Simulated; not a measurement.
CaWO₄

```yaml
crystal:
  lattice:
    - [-3.65786, 0.00000, 3.75535]
    - [-3.75505, 0.00000, -3.65920]
    - [0.00000, -11.34071, 0.00000]
  atoms:
    - { symbol: Ca, position: [0.50004, 0.50000, 0.99993] }
    - { symbol: Ca, position: [0.00004, 0.00000, 0.49993] }
    - { symbol: Ca, position: [0.00004, 0.50000, 0.74989] }
    - { symbol: Ca, position: [0.50004, 0.00000, 0.24989] }
    - { symbol: W, position: [0.50004, 0.50000, 0.49985] }
    - { symbol: W, position: [0.00004, 0.00000, 0.99985] }
    - { symbol: W, position: [0.00004, 0.50000, 0.24997] }
    - { symbol: W, position: [0.50004, 0.00000, 0.74997] }
    - { symbol: O, position: [0.25876, 0.84657, 0.66391] }
    - { symbol: O, position: [0.75876, 0.34657, 0.16391] }
    - { symbol: O, position: [0.24133, 0.65343, 0.16391] }
    - { symbol: O, position: [0.74133, 0.15343, 0.66391] }
    - { symbol: O, position: [0.74133, 0.65343, 0.58591] }
    - { symbol: O, position: [0.24133, 0.15343, 0.08591] }
    - { symbol: O, position: [0.75876, 0.84657, 0.08591] }
    - { symbol: O, position: [0.25876, 0.34657, 0.58591] }
    - { symbol: O, position: [0.15356, 0.75868, 0.91386] }
    - { symbol: O, position: [0.65356, 0.25868, 0.41386] }
    - { symbol: O, position: [0.34653, 0.74132, 0.41386] }
    - { symbol: O, position: [0.84653, 0.24132, 0.91386] }
    - { symbol: O, position: [0.84653, 0.74132, 0.33596] }
    - { symbol: O, position: [0.34653, 0.24132, 0.83596] }
    - { symbol: O, position: [0.65356, 0.75868, 0.83596] }
    - { symbol: O, position: [0.15356, 0.25868, 0.33596] }
```

Space group I4₁/a (the run itself found C2/c); a cell that goes back to a database of computed crystals (as listed there, or changed since), not necessarily the ambient phase; started from the database structure prototype, which need not be the ambient phase; not relaxed (largest force 0.5 eV/Å); computed pressure about 5 GPa in this cell.

These are results of an electronic-structure code, DFT, PBE, plane waves, PAW, not measurements.

**What will maps of the valence pseudo-density and electron localisation function show?**

W–O (1.79 Å): ρ at the midpoint is about 1.6 e/Å³; the ELF peaks at about 0.75 in the valence shell of O, 0.6 Å from its nucleus, and drops to about 0.30 between the two atoms.

**Metal or insulator at this level of theory?**

It is gapped, with a Kohn–Sham gap of 4.2 eV at the computed k-points (the band edges may lie off the mesh, which would make the gap smaller).

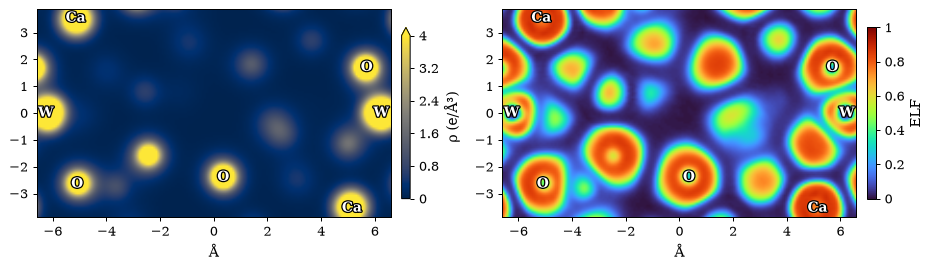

Computed valence pseudo-density and electron localisation function on the (111) plane of the conventional cell, in this order. Atoms just off the plane (Ca, 0.9 Å away, W, 0.9 Å away and O, 0.3 Å away) can leave unmarked features too.

Cost: the PBE band structure behind this (12 atoms in its input) took 7.6 s (wall time) on 4 threads of AMD EPYC 9R45 (Zen 5), with a peak memory of 0.96 GiB. Launch command: `dft run input.yaml --threads 4 --pin off --max-ram 7372MiB --backend cpu --events-out ev --progress --plain --runs-dir out`. The host was shared with other jobs. The program was a development build.
